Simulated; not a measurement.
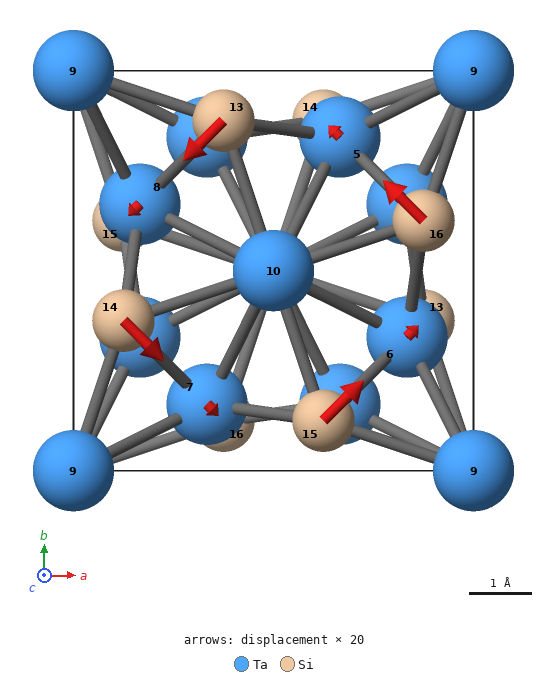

This is a relaxation of a crystal of Ta5Si3 (built on the database_140 type) (coarse preliminary run). The starting structure is drawn; red arrows show the displacements (the part carried along by the change of the cell is left out), 20 times their true length.

A ball-and-stick model of the conventional cell (2 times the calculation's cell), seen along the c axis. Lengths and directions refer to the drawn axes.

Case: structure reported for this formula (I4/mcm, No. 140).

The calculation used an electronic-structure code, DFT PBE, scalar-relativistic, plane waves, PAW. Set-up: plane-wave cutoff 420 eV; k-point mesh 4 × 4 × 4; occupations gaussian; smearing width 0.1 eV; no spin polarisation; cell and atoms relaxed; force threshold 0.04 eV/Å; at most 70 steps.

Q: Which element moves most?

A: Silicon: up to 0.047 Å, against 0.014 Å for tantalum.

Q: Describe the change and its energy.

A: Over 3 accepted moves (5 points after the start) the energy falls by 0.142 eV per cell of the calculation. The largest force component goes from 0.74 to 0.015 eV/Å. The pressure goes from 3.76 to −0.04 GPa. The line search rejected the trial step at point 1 of the run, counted from 0. The SCF was repeated once at an unchanged geometry on a basis and grid sized afresh for the cell, which shifted the energy by 1.5 meV per cell of the calculation at most. The largest moves relative to the cell, 0.047 Å, are those of Si atoms. Largest moves by element: Si 0.047 Å, Ta 0.014 Å. The volume changes by +1.7 %, with a = b 6.517 → 6.553 Å (+0.6 %), c 11.873 → 11.942 Å (+0.6 %). Some distances before and after: Si–Si 2.304 → 2.411 Å, Ta–Ta 2.835 → 2.864 Å, Si–Ta 2.615 → 2.644 Å, Ta–Ta 3.013 → 3.034 Å. The space group stays I4/mcm (No. 140).

Cost: the PBE cell relaxation behind this (16 atoms in its input) took 83 s on one thread of Intel Xeon 6975P-C (Granite Rapids), with a peak memory of 0.72 GiB. The command was `dft run input.yaml --threads 1 --pin off --max-ram 2560MiB --backend cpu --events-out ev --progress --plain --runs-dir out`. The host was shared with other jobs. The program was a development build.
